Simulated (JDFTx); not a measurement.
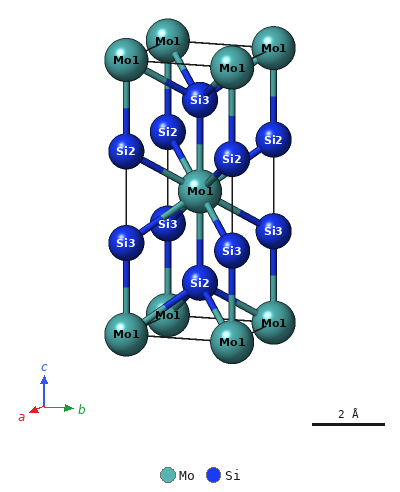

The input geometry (ball-and-stick view of the cell 2 times as large as that of the calculation, set on its symmetry axes, seen slightly off an axis; atoms are numbered from 1 in the order of the input).

**Single-point calculation, with input and output: MoSi$_{2}$**

MoSi$_{2}$ (3 atoms in the cell), computed with Kohn-Sham DFT of a periodic cell, PBE, PseudoDojo-SR-PBE-0.5-standard, no spin polarisation (JDFTx 1.7.0 (patched build)).

The structure derives from an entry of the Crystallography Open Database.

### What the program printed
```
*************** JDFTx 1.7.0 (patched build) ***************

Input parsed successfully to the following command list (including defaults):
[... the input with its defaults ...]

---------- Setting up symmetries ----------

Non-trivial transmission matrix:
[   1   0   0  ]
[   0   1   0  ]
[   1   1   1  ]
with reduced lattice vectors:
[      0.000000      6.047124      3.023562  ]
[      6.047124     -0.000000      3.023562  ]
[      0.000000      0.000000     -7.427569  ]

Found 16 point-group symmetries of the bravais lattice
Found 16 space-group symmetries with basis
Applied RMS atom displacement 0 bohrs to make symmetries exact.

---------- Initializing the Grid ----------
R =
[     -3.02356      3.02356      3.02356  ]
[      3.02356     -3.02356      3.02356  ]
[      7.42757      7.42757     -7.42757  ]
unit cell volume = 271.609
G =
[ -3.3388e-17    1.03904   0.422964  ]
[    1.03904 -3.3388e-17   0.422964  ]
[    1.03904    1.03904 6.90898e-18  ]
Minimum fftbox size, Smin = [  72  72  72  ]
Chosen fftbox size, S = [  72  72  72  ]

---------- Initializing tighter grid for wavefunction operations ----------
R =
[     -3.02356      3.02356      3.02356  ]
[      3.02356     -3.02356      3.02356  ]
[      7.42757      7.42757     -7.42757  ]
unit cell volume = 271.609
G =
[ -3.3388e-17    1.03904   0.422964  ]
[    1.03904 -3.3388e-17   0.422964  ]
[    1.03904    1.03904 6.90898e-18  ]
Minimum fftbox size, Smin = [  52  52  52  ]
Chosen fftbox size, S = [  54  54  54  ]

---------- Exchange Correlation functional ----------
Initalized PBE GGA exchange.
Initalized PBE GGA correlation.

---------- Setting up pseudopotentials ----------
Width of ionic core gaussian charges (only for fluid interactions / plotting) set to 0

Reading pseudopotential file 'pseudo/Mo.upf':
  'Mo' pseudopotential, 'PBE' functional
  Generated using ONCVPSP code by D. R. Hamann
  14 valence electrons, 4 orbitals, 6 projectors, 1001 radial grid points, with lMax = 2
    4S    l: 0   occupation:  2.0   eigenvalue: -2.364714
    4P    l: 1   occupation:  6.0   eigenvalue: -1.414320
    4D    l: 2   occupation:  5.0   eigenvalue: -0.137921
    5S    l: 0   occupation:  1.0   eigenvalue: -0.150182
  Core radius for overlap checks: 1.35 bohrs.

Reading pseudopotential file 'pseudo/Si.upf':
  'Si' pseudopotential, 'PBE' functional
  Generated using ONCVPSP code by D. R. Hamann
  4 valence electrons, 2 orbitals, 6 projectors, 1001 radial grid points, with lMax = 2
    3S    l: 0   occupation:  2.0   eigenvalue: -0.397365
    3P    l: 1   occupation:  2.0   eigenvalue: -0.149981
  Core radius for overlap checks: 1.86 bohrs.

Initialized 2 species with 3 total atoms.

Folded 1 k-points by 12x12x12 to 1728 k-points.

---------- Setting up k-points, bands, fillings ----------
Reduced to 163 k-points under symmetry.
Computing the number of bands and number of electrons
Calculating initial fillings.
nElectrons:  22.000000   nBands: 17   nStates: 163

----- Setting up reduced wavefunction bases (one per k-point) -----
average nbasis = 3282.003 , ideal nbasis = 3281.923

---------- Setting up ewald sum ----------
Optimum gaussian width for ewald sums = 2.200300 bohr.
Real space sum over 1573 unit cells with max indices [  5  5  6  ]
Reciprocal space sum over 3375 terms with max indices [  7  7  7  ]

---------- Allocating electronic variables ----------
Initializing wave functions:  linear combination of atomic orbitals
Mo pseudo-atom occupations:   s ( 2 2 )  p ( 6 )  d ( 4 )
Si pseudo-atom occupations:   s ( 2 )  p ( 2 )
	FillingsUpdate:  mu: +0.699499929  nElectrons: 22.000000
LCAOMinimize: Iter:   0  F: -75.9583679653064081  |grad|_K:  6.758e-03  alpha:  1.000e+00
	FillingsUpdate:  mu: +0.581652197  nElectrons: 22.000000
LCAOMinimize: Iter:   1  F: -76.2657831947397966  |grad|_K:  1.847e-03  alpha:  3.091e-01  linmin:  4.199e-01  cgtest: -1.008e+00
LCAOMinimize: 	Bad step direction: g.d > 0.
[... 9 lines of inner loops ...]
LCAOMinimize: Iter:   5  F: -76.2908063397090785  |grad|_K:  1.790e-06  alpha:  2.780e-01  linmin:  1.156e-04  cgtest:  8.436e-03
	FillingsUpdate:  mu: +0.620223797  nElectrons: 22.000000
LCAOMinimize: Iter:   6  F: -76.2908064113403555  |grad|_K:  2.130e-07  alpha:  7.603e-01  linmin: -3.819e-04  cgtest: -3.401e-03
LCAOMinimize: Converged (|Delta F|<1.000000e-06 for 2 iters).

-------- Electronic minimization -----------
Will mix electronic density at each iteration.
	FillingsUpdate:  mu: +0.620223797  nElectrons: 22.000000
	FillingsUpdate:  mu: +0.605933734  nElectrons: 22.000000
SCF: Cycle:  0   F: -76.423456364513029   dF: -1.326e-01   |Residual|: 9.893e-02   |deigs|: 2.977e-02
	FillingsUpdate:  mu: +0.589249087  nElectrons: 22.000000
SCF: Cycle:  1   F: -76.439380219481180   dF: -1.592e-02   |Residual|: 3.912e-02   |deigs|: 2.357e-02
	FillingsUpdate:  mu: +0.593162335  nElectrons: 22.000000
SCF: Cycle:  2   F: -76.441777914741579   dF: -2.398e-03   |Residual|: 2.121e-02   |deigs|: 4.988e-03
	FillingsUpdate:  mu: +0.591501725  nElectrons: 22.000000
SCF: Cycle:  3   F: -76.441886072233402   dF: -1.082e-04   |Residual|: 2.543e-03   |deigs|: 2.533e-03
	FillingsUpdate:  mu: +0.591757423  nElectrons: 22.000000
SCF: Cycle:  4   F: -76.441890906592448   dF: -4.834e-06   |Residual|: 8.038e-04   |deigs|: 4.961e-04
	FillingsUpdate:  mu: +0.591680543  nElectrons: 22.000000
SCF: Cycle:  5   F: -76.441891994692597   dF: -1.088e-06   |Residual|: 1.336e-04   |deigs|: 1.277e-04
	FillingsUpdate:  mu: +0.591658893  nElectrons: 22.000000
SCF: Cycle:  6   F: -76.441892167166600   dF: -1.725e-07   |Residual|: 8.401e-05   |deigs|: 6.588e-05
	FillingsUpdate:  mu: +0.591671572  nElectrons: 22.000000
SCF: Cycle:  7   F: -76.441892246224356   dF: -7.906e-08   |Residual|: 1.217e-05   |deigs|: 2.425e-04
	FillingsUpdate:  mu: +0.591672767  nElectrons: 22.000000
SCF: Cycle:  8   F: -76.441892261273722   dF: -1.505e-08   |Residual|: 9.988e-06   |deigs|: 6.197e-05
	FillingsUpdate:  mu: +0.591671306  nElectrons: 22.000000
SCF: Cycle:  9   F: -76.441892269531323   dF: -8.258e-09   |Residual|: 1.647e-06   |deigs|: 8.169e-05
	FillingsUpdate:  mu: +0.591671035  nElectrons: 22.000000
SCF: Cycle: 10   F: -76.441892271261878   dF: -1.731e-09   |Residual|: 1.679e-06   |deigs|: 4.385e-05
	FillingsUpdate:  mu: +0.591671040  nElectrons: 22.000000
SCF: Cycle: 11   F: -76.441892272245738   dF: -9.839e-10   |Residual|: 1.171e-06   |deigs|: 4.335e-05
	FillingsUpdate:  mu: +0.591671201  nElectrons: 22.000000
SCF: Cycle: 12   F: -76.441892272460549   dF: -2.148e-10   |Residual|: 5.169e-07   |deigs|: 1.647e-05
SCF: Converged (|Delta E|<1.000000e-09 for 2 iters).

Setting wave functions to eigenvectors of Hamiltonian
Converging empty states (this may take a while): |deigs|: 1.561e-04

# Stress tensor in Cartesian coordinates [Eh/a0^3]:
[ -9.22048e-05            0            0  ]
[            0 -9.22048e-05            0  ]
[            0            0 -5.25591e-05  ]

# Ionic positions in lattice coordinates:
ion Mo   0.000000000000000   0.000000000000000   0.000000000000000 1
ion Si   0.667000000000000   0.667000000000000   0.000000000000000 1
ion Si   0.333000000000000   0.333000000000000   0.000000000000000 1

# Forces in Cartesian coordinates:
force Mo   0.000000000000000  -0.000000000000000   0.000000000000000 1
force Si   0.000000000000000   0.000000000000000  -0.005357022968753 1
force Si   0.000000000000000   0.000000000000000   0.005357022968753 1

# Energy components:
   Eewald =      -62.7502804585528366
       EH =       15.0091698223987038
     Eloc =      -52.8307932934730218
      Enl =        9.6629748757452791
      Exc =      -13.5870510791075851
 Exc_core =        2.3534656946736550
       KE =       25.7007048422005724
-------------------------------------
     Etot =      -76.4418095961152346
       TS =        0.0000826763453191
-------------------------------------
        F =      -76.4418922724605494

IonicMinimize: Iter:   0  F: -76.441892272460549  |grad|_K:  2.525e-03
IonicMinimize: None of the convergence criteria satisfied after 0 iterations.

#--- Lowdin population analysis ---
# oxidation-state Mo -0.114
# oxidation-state Si +0.156 +0.156

Dumping 'run.eigStats' ...
	eMin: -1.641226 at state 0 ( [ +0.000000 +0.000000 +0.000000 ] spin 0 )
	HOMO: +0.589057 at state 150 ( [ +0.333333 +0.416667 -0.416667 ] spin 0 )
	mu  : +0.591671
	LUMO: +0.593187 at state 7 ( [ +0.000000 +0.083333 +0.000000 ] spin 0 )
	eMax: +0.901346 at state 162 ( [ +0.500000 +0.500000 +0.500000 ] spin 0 )
	HOMO-LUMO gap: +0.004130
	Optical gap  : +0.019034 at state 152 ( [ +0.333333 +0.500000 -0.416667 ] spin 0 )
Done!
```

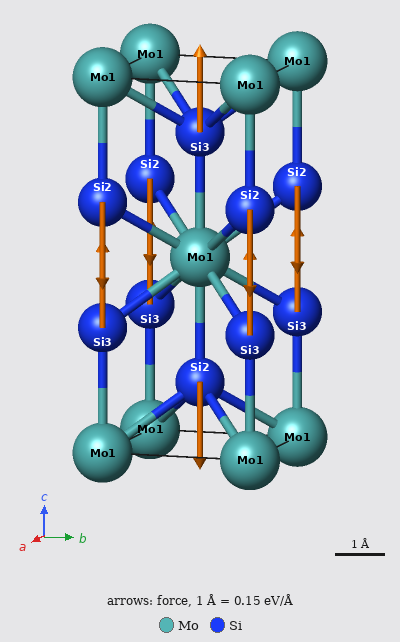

Forces on the atoms as orange arrows (ball-and-stick view of the cell 2 times as large as that of the calculation, set on its symmetry axes, seen slightly off an axis; atoms are numbered from 1 in the order of the input). The largest act on Si2, Si3 (0.28 eV/Å). The geometry is not a stationary point of this energy.

The run was set up as follows.

### Input
```
lattice \
   -3.0235617994     3.0235617994     3.0235617994 \
    3.0235617994    -3.0235617994     3.0235617994 \
    7.4275685328     7.4275685328    -7.4275685328
coords-type Lattice
ion Mo     0.0000000000     0.0000000000     0.0000000000 1
ion Si     0.6670000000     0.6670000000     0.0000000000 1
ion Si     0.3330000000     0.3330000000     0.0000000000 1

ion-species pseudo/Mo.upf
ion-species pseudo/Si.upf
elec-cutoff 40 320
elec-ex-corr gga-PBE
kpoint-folding 12 12 12
elec-smearing Fermi 0.0018374661
elec-n-bands 17
electronic-SCF nIterations 100 energyDiffThreshold 1e-09
electronic-minimize nIterations 30 energyDiffThreshold 1e-7
converge-empty-states yes
forces-output-coords Cartesian

dump-name run.$VAR
dump End Ecomponents EigStats BandEigs Kpoints Forces Stress ElecDensity Dtot KEdensity
```

Run as:
```bash
jdftx -c 1 -i Si2Mo.in -o Si2Mo.out
```

### Key numbers

```json
{"quantity": "outcome", "value": "converged"}
{"quantity": "space group (tolerance 0.01 Å)", "value": "I4/mmm (139)"}
{"quantity": "electrons treated", "value": "22"}
{"quantity": "free energy", "value": "−2080.0899 eV"}
{"quantity": "Fermi energy", "value": "16.100 eV"}
{"quantity": "gap on the k-point mesh", "value": "none (metallic)"}
{"quantity": "pressure", "value": "2.32 GPa"}
{"quantity": "largest force (length of the vector)", "value": "0.275 eV/Å"}
{"quantity": "hardware", "value": "1 thread of Arm Neoverse V1, 24 GiB of memory available, shared host"}
{"quantity": "wall time", "value": "16 min"}
{"quantity": "peak memory", "value": "0.67 GiB"}
```
